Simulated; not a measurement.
# LiNbO$_{3}$: what the fields show

Input

```
crystal:
  lattice:
    - [-5.1895018741, -2.996160304, 4.67149225]
    - [5.1895018741, -2.996160304, 4.67149225]
    - [0.0, 5.992320608, 4.67149225]
  atoms:
    - { symbol: Li, position: [0.2816005538, 0.2816005538, 0.2816005538] }
    - { symbol: Li, position: [0.7816005538, 0.7816005538, 0.2816005538] }
    - { symbol: Li, position: [0.7816005538, 0.2816005538, 0.7816005538] }
    - { symbol: Li, position: [0.2816005538, 0.7816005538, 0.7816005538] }
    - { symbol: Li, position: [0.7816005538, 0.7816005538, 0.7816005538] }
    - { symbol: Li, position: [0.2816005538, 0.2816005538, 0.7816005538] }
    - { symbol: Li, position: [0.2816005538, 0.7816005538, 0.2816005538] }
    - { symbol: Li, position: [0.7816005538, 0.2816005538, 0.2816005538] }
    - { symbol: Nb, position: [0.000454885, 0.000454885, 0.000454885] }
    - { symbol: Nb, position: [0.500454885, 0.500454885, 0.000454885] }
    - { symbol: Nb, position: [0.500454885, 0.000454885, 0.500454885] }
    - { symbol: Nb, position: [0.000454885, 0.500454885, 0.500454885] }
    - { symbol: Nb, position: [0.500454885, 0.500454885, 0.500454885] }
    - { symbol: Nb, position: [0.000454885, 0.000454885, 0.500454885] }
    - { symbol: Nb, position: [0.000454885, 0.500454885, 0.000454885] }
    - { symbol: Nb, position: [0.500454885, 0.000454885, 0.000454885] }
    - { symbol: O, position: [0.5396579775, 0.4157946282, 0.2343069556] }
    - { symbol: O, position: [0.0396579775, 0.9157946282, 0.2343069556] }
    - { symbol: O, position: [0.0396579775, 0.4157946282, 0.7343069556] }
    - { symbol: O, position: [0.5396579775, 0.9157946282, 0.7343069556] }
    - { symbol: O, position: [0.2343069556, 0.5396579775, 0.4157946282] }
    - { symbol: O, position: [0.7343069556, 0.0396579775, 0.4157946282] }
    - { symbol: O, position: [0.7343069556, 0.5396579775, 0.9157946282] }
    - { symbol: O, position: [0.2343069556, 0.0396579775, 0.9157946282] }
    - { symbol: O, position: [0.4157946282, 0.2343069556, 0.5396579775] }
    - { symbol: O, position: [0.9157946282, 0.7343069556, 0.5396579775] }
    - { symbol: O, position: [0.9157946282, 0.2343069556, 0.0396579775] }
    - { symbol: O, position: [0.4157946282, 0.7343069556, 0.0396579775] }
    - { symbol: O, position: [0.7343069556, 0.4157946282, 0.5396579775] }
    - { symbol: O, position: [0.2343069556, 0.9157946282, 0.5396579775] }
    - { symbol: O, position: [0.2343069556, 0.4157946282, 0.0396579775] }
    - { symbol: O, position: [0.7343069556, 0.9157946282, 0.0396579775] }
    - { symbol: O, position: [0.4157946282, 0.5396579775, 0.7343069556] }
    - { symbol: O, position: [0.9157946282, 0.0396579775, 0.7343069556] }
    - { symbol: O, position: [0.9157946282, 0.5396579775, 0.2343069556] }
    - { symbol: O, position: [0.4157946282, 0.0396579775, 0.2343069556] }
    - { symbol: O, position: [0.5396579775, 0.7343069556, 0.4157946282] }
    - { symbol: O, position: [0.0396579775, 0.2343069556, 0.4157946282] }
    - { symbol: O, position: [0.0396579775, 0.7343069556, 0.9157946282] }
    - { symbol: O, position: [0.5396579775, 0.2343069556, 0.9157946282] }
basis:
  ecutwfc: 420
  xc_grid: 2
kpoints:
  mp_grid: { grid: [2, 2, 2], shift: [0.0, 0.0, 0.0] }
hamiltonian:
  xc: pbe
scf:
  occupations: { method: gaussian, width: 0.01 }
output:
  forces: true
  stress: true
  eigenvalues: true
  write_density: true
  write_potential: true
  elf: true
  volumetric_format: npy
```

Command:

```sh
dft run input.yaml --threads 8 --pin off --max-ram 22528MiB --backend cpu --events-out ev --progress --plain --runs-dir out
```

Space group R3c.

Level of theory: DFT PBE, scalar-relativistic, plane waves, PAW.

In a PAW calculation such maps are meaningful between the atoms, not at the nuclei.

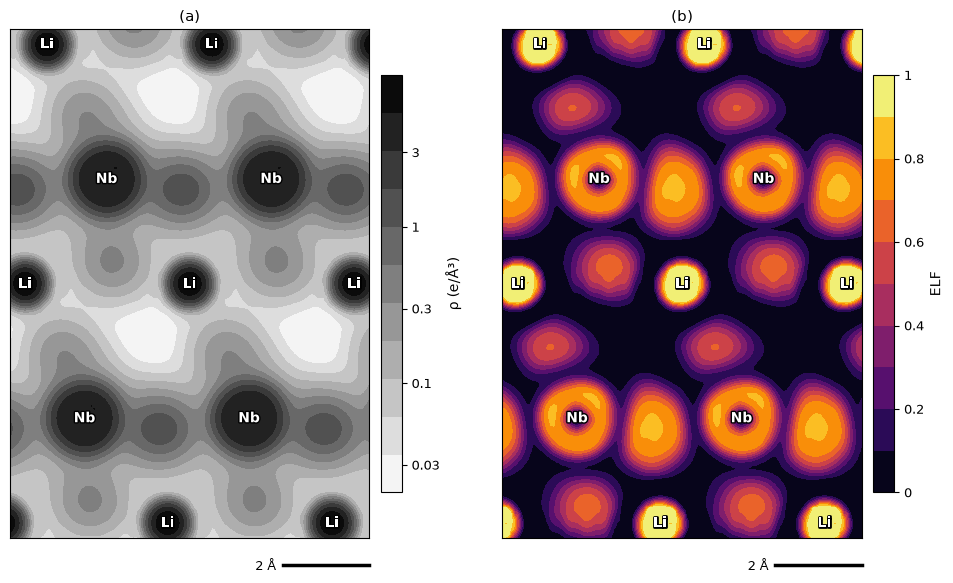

Figure 1. (a) valence pseudo-density; (b) electron localisation function on the (101̄) plane of the calculation cell.

Q: Describe what can be read from this map.

A:
- Atoms in the plane: Li and Nb.
- Atoms just off the plane (O, 0.6 Å away) can leave unmarked features too.
- Between the atoms the lowest density in this plane is 0.02 e/Å³.
- The features right at Li and Nb lie inside the PAW spheres, where the map follows smoothed inner orbitals and isn't to be read closely.

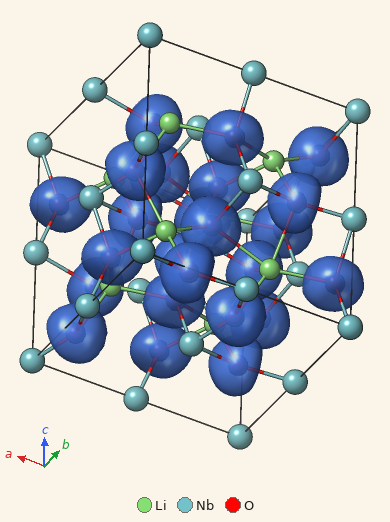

Figure 2. Isosurface of the ELF at 0.65 (blue), seen at an oblique angle. Only the valence region is drawn (cores and ρ < 0.01 e/Å³ removed). Sticks mark near contacts.

Q: What do the ELF domains correspond to?

A: At this value the surface marks out 24 regions wrapped around O (the valence shell of each), counted in one cell of 40 atoms. Regions shared between cells count once.


Nb–O (1.88 Å): the ELF peaks at about 0.80 in the valence shell of O, 0.5 Å from its nucleus, and drops to about 0.30 between the two atoms: no shared electron pair shows on this line. Li–O (2.08 Å): the ELF peaks at about 0.85 in the valence shell of O, 0.6 Å from its nucleus, and falls to about 0 next to Li; an ionic contact with no shared pair.

Q: Metal or insulator at this level of theory?

A: It is gapped, with a Kohn–Sham gap of 3.6 eV on the k-point mesh (the band edges may lie off the mesh, which would make the gap smaller).

Cost: a run of the PBE single point behind this (40 atoms in its input) needed 4.3 s (wall time) on 8 threads of Arm Neoverse V1, with a peak memory of 1.6 GiB. The host was shared, so the time is rough. The program was a development build.
